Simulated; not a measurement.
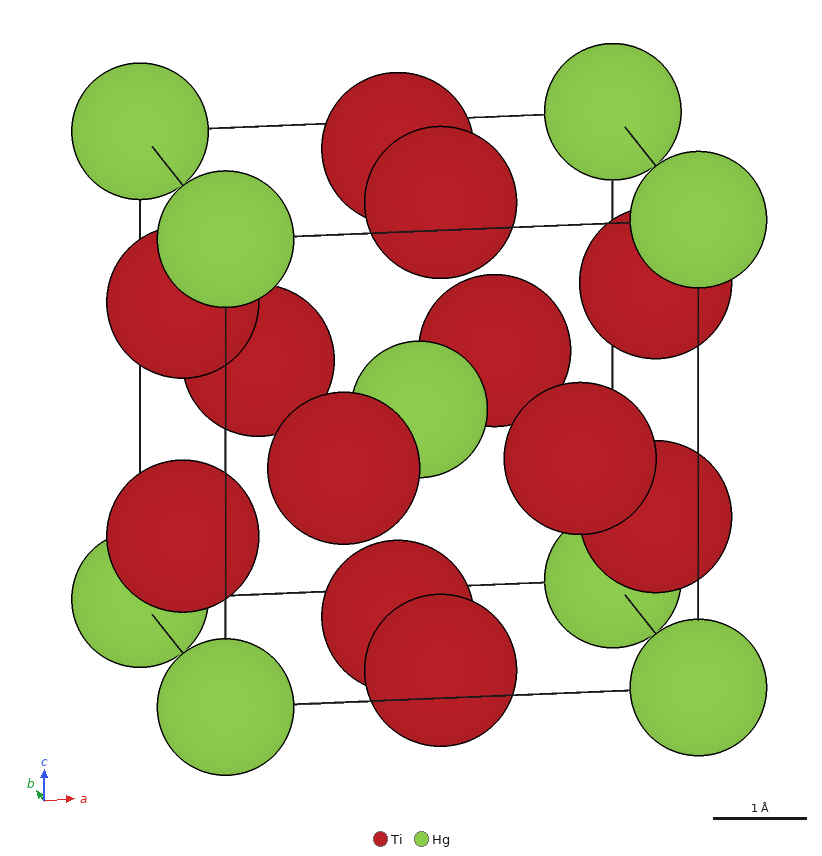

Structure drawing (spheres-only), viewed slightly off an axis. Thin lines show the conventional unit cell, with boundary atoms drawn in all their periodic places.

What is this?

- Composition: Ti$_{3}$Hg.
- The structure has Pm-3n (No. 223) symmetry and a primitive cubic lattice.
- The arrangement is known as Cr₃Si (A15) type.
- It has 8 atoms to the cell (6 Ti, 2 Hg).
- Ti is linked to four Hg and two Ti (about 2.9 Å to Hg, 2.6 Å to Ti). Each Hg has twelve Ti at about 2.9 Å. Some metal-metal contacts may not be counted.

The structure was taken from a structure as deposited in the Crystallography Open Database, scaled to 102.5 % of the listed volume. A relaxation with DFT, PAW plane waves, PBE gave the geometry drawn.

Run time: the run behind this (8 atoms in its input) took 1.8 min on 2 threads of Arm Neoverse N1, with a peak memory of 0.54 GiB. The host was shared with other jobs. The program was a development build.
